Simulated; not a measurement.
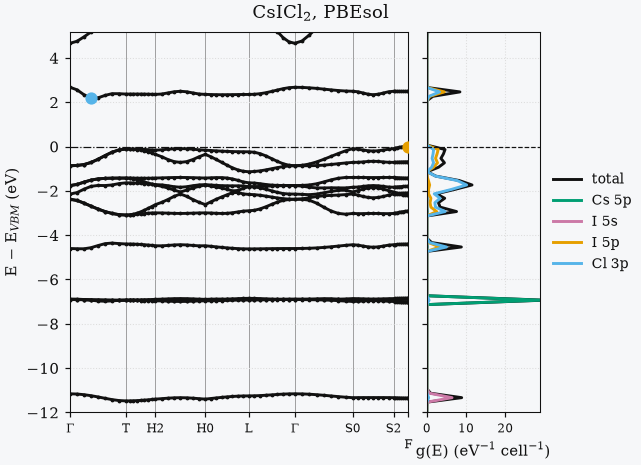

Band structure and density of states of CsICl2, space group R-3m, 4 atoms in the cell. Method: DFT, PBEsol, all-electron LAPW, scalar-relativistic, no spin polarisation, 5×5×5 k mesh. Energies are counted from the top of the valence band. The path runs straight from each named point to the next. The partial curves are projected on atomic shells.

The bands leave a gap. The gap along this path is 2.19 eV and indirect, from the valence-band top at F to the conduction-band bottom between Γ and T; the smallest direct gap is 2.48 eV, at T. The top valence level at F is a single band, not degenerate (spin aside). The top valence band spans 0.9 eV and the lowest conduction band 0.5 eV. The direct gaps are 2.52 eV at H2, 2.59 eV at S0 and 2.59 eV at S2.

Spin-orbit coupling is left out, which matters for I.

The run behind this (4 atoms in its input) needed 1.9 min of wall time on one thread (processor not recorded). The program was a development build.
